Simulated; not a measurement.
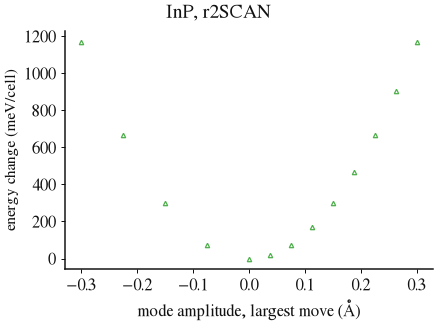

The picture above shows the energy change against mode amplitude for InP, space group F-43m (No. 216).

The given structure:
```
CELL_PARAMETERS angstrom
0.00000 -2.95357 -2.95357
0.00000 2.95357 -2.95357
5.90714 0.00000 0.00000
ATOMIC_POSITIONS crystal
In 0.50000 0.50000 0.50000
In 0.00000 0.00000 0.00000
P 0.00000 0.50000 0.25000
P 0.50000 0.00000 0.75000
```

Displacement pattern for amplitude 1 (x, y, z for each atom, in the order of the cell):
```tsv
atom	x	y	z
In1	1.00	0.00	0.00
In2	-1.00	0.00	0.00
P3	0.00	0.00	0.00
P4	0.00	0.00	0.00
```

Method: a normal mode of the cell frozen into a crystal at growing amplitude, by plane-wave density functional theory with PAW datasets, free energies less that of the undisturbed cell; scalar-relativistic. Level: r2SCAN, no spin polarisation.

```
       setting                   value
   wave cutoff                  500 eV
        k mesh                   8×8×6
   occupations                Gaussian
smearing width                 0.05 eV
       k shift  (0, 0, 0) (mesh steps)
         start                 relaxed
```

The points at mode amplitude −0.225, −0.075, 0.15 and 0.3 follow from computed ones by symmetry.

### Is the given structure stable along this path?

Yes: the energy rises on both sides of the starting structure, which is therefore a minimum along this path.

### What does the calculation give for the harmonic force constant k (E = k x²/2 near the start)?

26.7 eV/Å².

The computed values:

| mode amplitude, largest move (Å) | energy change (meV/cell) |
| --- | --- |
| −0.3000 | 1171.0 |
| −0.2250 | 666.1 |
| −0.1500 | 298.3 |
| −0.0750 | 74.9 |
| 0.0000 | 0.0 |
| 0.0375 | 18.8 |
| 0.0750 | 74.9 |
| 0.1125 | 168.3 |
| 0.1500 | 298.3 |
| 0.1875 | 464.5 |
| 0.2250 | 666.1 |
| 0.2625 | 902.0 |
| 0.3000 | 1171.0 |

Cost: 9 of the runs behind this (r2SCAN single point; inputs of 4 atoms) needed 23 to 34 s of wall time each (median 26 s), on 2 threads of Intel Xeon at 2.5 GHz (Skylake/Cascade Lake). Launch command: `dft run input.yaml --threads 2 --pin off --max-ram 5120MiB --backend cpu --events-out ev --progress --plain --runs-dir out`. The hosts were shared, and the program was a development build.
